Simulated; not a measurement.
**SiC: density, localisation and related maps**

```
Si C
1.0
     3.09412    0.00000    0.00000
    -1.54706    2.67959    0.00000
     0.00000    0.00000   10.12934
Si C
4 4
Direct
  0.66667 0.33333 0.93784
  0.33333 0.66667 0.43784
  0.00000 0.00000 0.68790
  0.00000 0.00000 0.18790
  0.66667 0.33333 0.74981
  0.33333 0.66667 0.24981
  0.00000 0.00000 0.50045
  0.00000 0.00000 0.00045
```

Space group P6₃mc; a cell that goes back to a database of computed crystals (as listed there, or changed since), not necessarily the ambient phase.

The calculation used DFT PBE, scalar-relativistic, plane waves, PAW.

The density is the valence pseudo-density of a PAW calculation; it isn't the true density close to the nuclei.

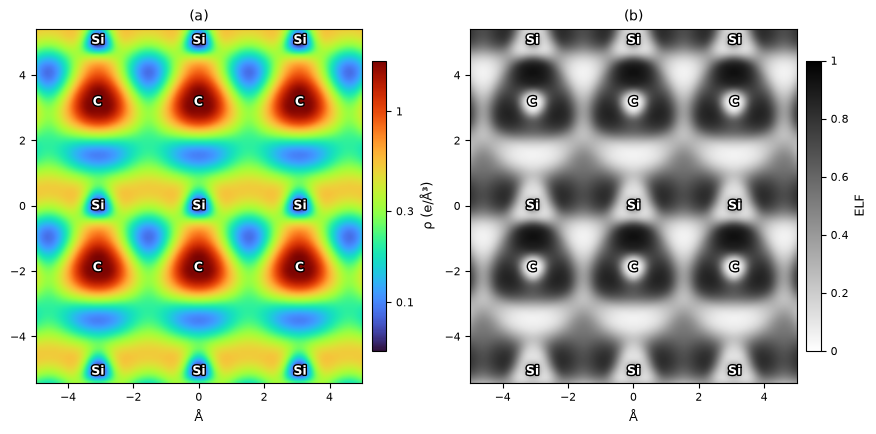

Figure 1. (a) valence charge density (pseudo); (b) ELF on the (100) plane of the conventional cell.

Q: What do the fields say about this system?

A:
- The section cuts through Si and C sites.
- Atoms just off the plane (Si, 0.9 Å away and C, 0.9 Å away) can leave unmarked features too.
- Si–C (1.90 Å): ρ is about 0.87 e/Å³ halfway; the ELF peaks at about 0.95 between the atoms, as expected for localised, covalent bonding.
- Between the atoms the lowest density in this plane is 0.09 e/Å³.

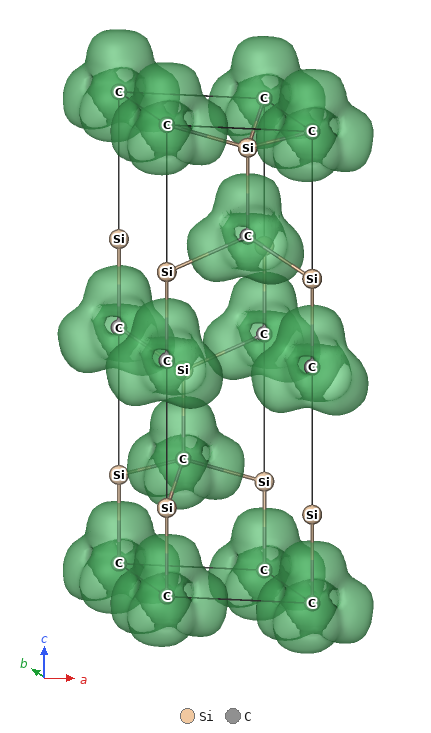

Figure 2. Isosurface of the ELF at 0.7 (green), seen slightly off an axis. Core shells and regions of very low density are left out. Sticks mark near contacts.

Q: Where are the electrons localised?

A: The surface consists of four regions on C in which the atom's valence shell and bonds are merged, counted in one cell of 8 atoms. Regions shared between cells count once. Profiles from the grid: Si–C (1.89 Å): the ELF peaks at about 0.95 between the atoms; a covalent bond.

Q: Does the calculation give a band gap?

A: It is gapped, with a Kohn–Sham gap of 2.2 eV on the k-point mesh, an upper bound to the gap of this method.

Run time: the PBE cell relaxation behind this (8 atoms in its input) took 13 s of wall time on 8 threads of Arm Neoverse V2, with a peak memory of 0.49 GiB. The command was `dft run input.yaml --threads 8 --pin off --max-ram 20480MiB --backend cpu --events-out ev --progress --plain --runs-dir out`. The host was shared, so the time is rough. The program was a development build.
